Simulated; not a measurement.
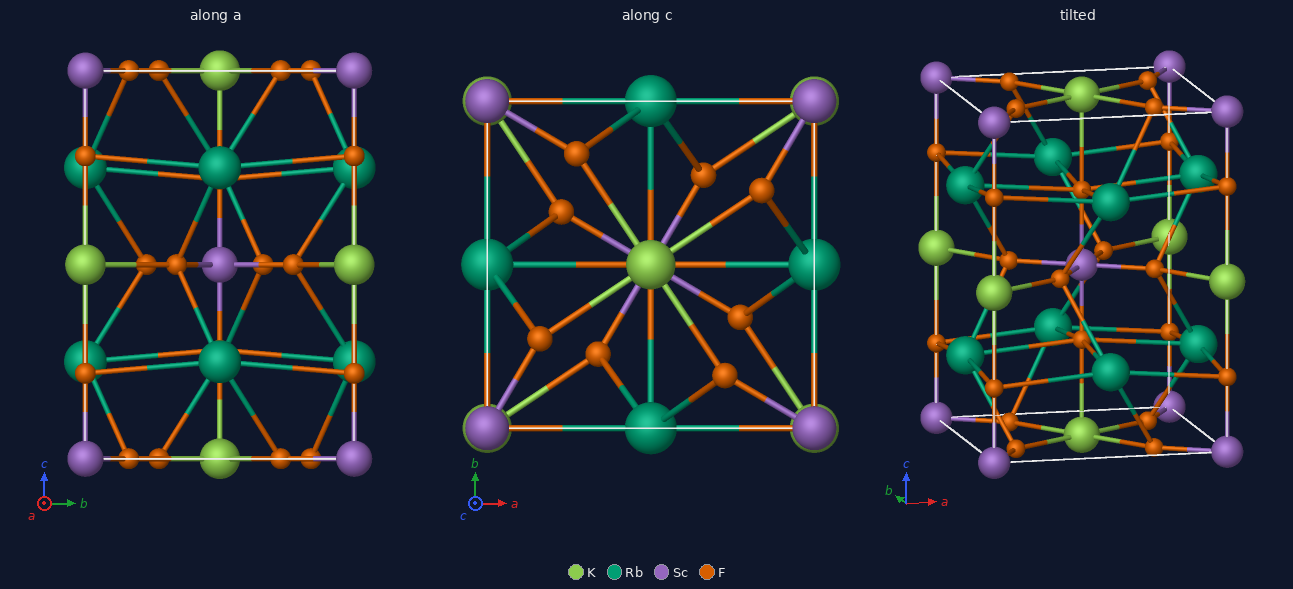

View along the a axis, along the c axis and slightly off an axis, drawn as a ball-and-stick model. Thin lines show the conventional unit cell, with boundary atoms drawn in all their periodic places.

Question: What composition does the cell have?

Answer: KRb2ScF6. The cell holds 2 K, 4 Rb, 2 Sc, 12 F, counting shared atoms by their share.

Question: State the lattice type.

Answer: Body-centred tetragonal.

Question: Give the space group.

Answer: I4/m (No. 87), with K on 2b, Rb on 4d, Sc on 2a, F on 4e and F on 8h.

Its origin is a measured structure from the Crystallography Open Database. Atoms and cell were optimised with DFT, PBE, plane waves, PAW.

Cost: the PBE relaxation behind this (10 atoms in its input) took 52 s (wall time) on 2 threads of AMD EPYC 7R13 (Zen 3), with a peak memory of 0.79 GiB. The host was shared with other jobs. The program was a development build.
